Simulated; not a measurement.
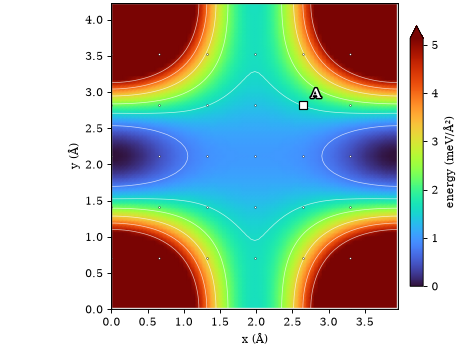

A bilayer of two GeSe sheets (8 atoms in the cell). 
- The upper layer of a bilayer is slid over the lower one; relaxed at each slide: nothing; the origin of the map has Se6 above Se3; the distance between the facing planes is held at 3.16 Å.
- Places are given modulo a cell vector. The map is drawn in real space over the plane of the slide.
- The scan uses a 6 × 6 grid; 16 points were computed and 20 follow by symmetry.
- Energies are in meV/Å², from the lowest grid point.
- At a held distance the lowest stacking need not be the one that binds best once the distance relaxes.
- All numbers below come from DFT PBE+D3(BJ), scalar-relativistic, plane waves, PAW. Settings: cutoff 420 eV, k-mesh 7×6×1, gaussian smearing 0.05 eV, no spin polarisation.

In the figure: a smooth colour map with a few white contour lines, dots at the grid points, the outline of one cell of the plane, one colour for all values above the top of the scale, the point A. Between grid points the surface is interpolated.

Q: Which way does the force act at A, and how strong is it?

A: A, at (4/6, 4/6) of the cell vectors, is not a stationary point. The computed force is 0.032 eV/Å in the plane, pointing down in the picture (components −0.012 and −0.030 eV/Å, for the cell of 16.78 Å², or 1.9 meV/Å² for each Å).

PAW datasets: the set soft_1.

Cost: the run behind this (8 atoms in its input) took 19 min (wall time) on 2 threads of Arm Neoverse N1. Launch command: `dft run input.yaml --threads 2 --pin off --max-ram 6144MiB --backend cpu --events-out ev --progress --plain --runs-dir out`. The host was shared with other jobs. The program was a development build.
